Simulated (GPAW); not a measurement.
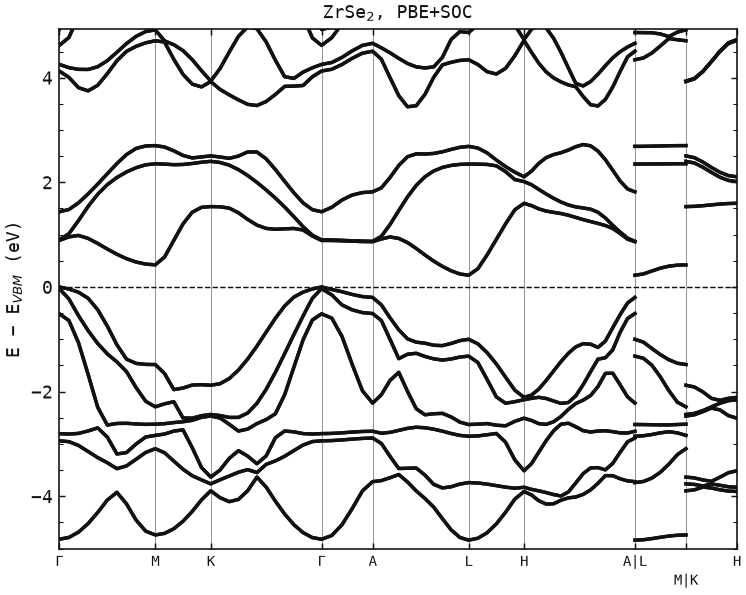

Band structure. Energies are counted from the top of the valence band.

### Which Bravais lattice do the labels of the path belong to?

A hexagonal (primitive) lattice: the path Γ–M–K–Γ–A–L–H–A|L–M|K–H runs through the special points of its Brillouin zone.

Input of the run:

run.py:
```python
import numpy as np
from ase.dft.bandgap import bandgap
from ase.io import read, write
from ase.units import GPa
from gpaw import GPAW, PW
from gpaw.spinorbit import soc_eigenstates

atoms = read('ZrSe2.xyz')

calc = GPAW(mode=PW(600),
            xc='PBE',
            kpts={'size': (6, 6, 4), 'gamma': True},
            occupations={'name': 'fermi-dirac', 'width': 0.05},
            nbands=24,
            convergence={'density': 1e-05, 'energy': 1e-05},
            maxiter=150,
            txt='gpaw.txt')
atoms.calc = calc
energy = atoms.get_potential_energy()
forces = atoms.get_forces()
stress = atoms.get_stress()
calc.write('gs.gpw')
write('result.traj', atoms)
print(f'Energy: {energy:.6f} eV')
print('Forces (eV/A):')
print(forces.round(4))
print('Stress (GPa):', (stress / GPa).round(3))
print('Fermi level:', round(calc.get_fermi_level(), 4), 'eV')
print(f'Gap: {bandgap(calc)[0]:.4f} eV, direct: {bandgap(calc, direct=True)[0]:.4f} eV')

path = atoms.cell.bandpath('GMKGALHA,LM,KH', npoints=80, eps=1e-4)
bs_calc = calc.fixed_density(kpts=path, symmetry='off', nbands=39,
                             convergence={'bands': 'CBM+6.0', 'eigenstates': 1e-6}, txt='bands.txt')
bs = bs_calc.band_structure()
bs.write('bs.json')
print(f'Gap on the path: {bandgap(bs_calc)[0]:.4f} eV')

soc = soc_eigenstates(bs_calc, theta=0, phi=0)
np.savetxt('soc_bands.dat', soc.eigenvalues(), fmt='%.4f')
mesh = soc_eigenstates('gs.gpw', theta=0, phi=0)
np.savetxt('soc_mesh.dat', mesh.eigenvalues(), fmt='%.4f')
print('Fermi level with spin-orbit coupling:', round(mesh.fermi_level, 4), 'eV')
```

ZrSe2.xyz:
```
3
Lattice="3.7980000000 0.0000000000 0.0000000000 -1.8990000000 3.2891644836 0.0000000000 0.0000000000 0.0000000000 6.1920000000" Properties=species:S:1:pos:R:3 pbc="T T T"
Zr     0.0000000000      0.0000000000      0.0000000000
Se     1.8990000002      1.0963881611      4.6440000000
Se    -0.0000000002      2.1927763225      1.5480000000
```

System: CdI2-type ZrSe2, space group P-3m1 (No. 164), 3 atoms in the cell.

Level of theory: PBE, GPAW PAW data sets (gpaw-data 1.2.1), spin-orbit coupling, no magnetisation, 6×6×4 k mesh, 600 eV cutoff, Fermi-Dirac smearing of 0.05 eV; code GPAW.

### Read off the fundamental gap and say whether it is direct.

The material is gapped. The gap along this path is 0.22 eV and indirect, from the valence-band top at Γ to the conduction-band bottom at L; the smallest direct gap is 0.89 eV, at Γ.

### What are the direct gaps at Γ, L and M?

The direct gaps are 0.89 eV at Γ, 1.22 eV at L and 1.91 eV at M.

### How much do the top valence band and the lowest conduction band disperse along the path?

The top valence band spans 2.2 eV and the lowest conduction band 1.4 eV.

Spin-orbit coupling was added after a scalar SCF, so levels and gaps hold it while energy, forces, pressure and moments don't. This program's spin-orbit splittings come out too wide for heavy elements. LDA, GGA and most meta-GGA functionals understate gaps.

Time and hardware: the PBE band structure behind this (3 atoms in its input) took 1.7 min of wall time on one thread of Arm Neoverse V1. The host was shared with other jobs, which can slow a run.
